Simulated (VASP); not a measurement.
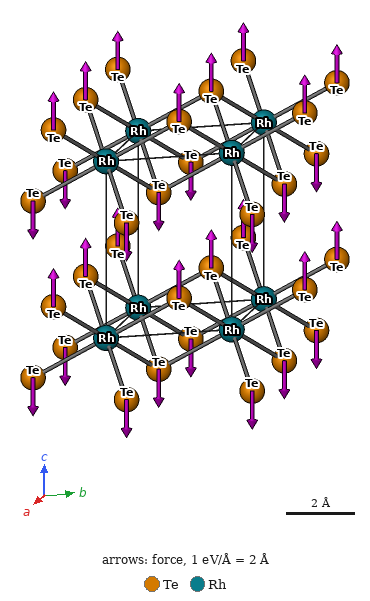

Starting geometry of a crystal of Te$_{2}$Rh (set up in P-3m1) with the computed forces as purple arrows. Style: ball-and-stick. Shown: the cell of the calculation, slightly off an axis.

The run lets the atoms move in a fixed cell. The cell is held at a strain of −1.0 % (biaxial xy).

Theory: Kohn-Sham DFT of a periodic cell, PBE, VASP PAW PBE potentials, recommended (VASP 6.6.1).

The input:
```
SYSTEM = Te2Rh
PREC     = Accurate       ! precision mode
ENCUT    = 520            ! plane-wave cutoff, eV
EDIFF    = 1E-7           ! SCF threshold, eV
ISMEAR   = -1             ! smearing method
SIGMA    = 0.05           ! smearing width, eV
LREAL    = .False.        ! projectors in reciprocal space
LASPH    = .True.         ! aspherical terms in the spheres
NELM     = 80             ! most SCF steps
ALGO     = Fast           ! electronic algorithm
ISIF     = 2              ! what is computed and relaxed
LWAVE    = .False.        ! write WAVECAR
LCHARG   = .False.        ! write CHGCAR
GGA      = PE             ! functional
IBRION   = 2              ! ionic algorithm
NSW      = 60             ! ionic steps
EDIFFG   = -0.01          ! ionic threshold
```

Run as
```bash
cat potpaw_PBE.64/Te/POTCAR potpaw_PBE.64/Rh_pv/POTCAR > POTCAR
mpirun -np 1 vasp_std > vasp.out
```

Question: Is this structure relaxed? If not, where do the atoms go?

Answer: It isn't relaxed: the largest force vector, on Te atoms, is 0.60 eV/Å. The atoms end up moving mostly along the starting forces (cosine between the two patterns 1.00). Over 2 geometry steps the energy falls by 11.0 meV per atom. The largest force component goes from 0.6 to 0.00057 eV/Å. The largest moves, 0.055 Å, are those of Te atoms. Rh stays in place. The cell doesn't change. Near-neighbour distances that change, for instance: Rh–Te 2.617 → 2.646 Å. The space group stays P-3m1 (No. 164).

The PBE relaxation behind this (3 atoms in its input) took 64 s (wall time) on one MPI rank of Intel Xeon 6975P-C (Granite Rapids). The host was shared with other jobs.
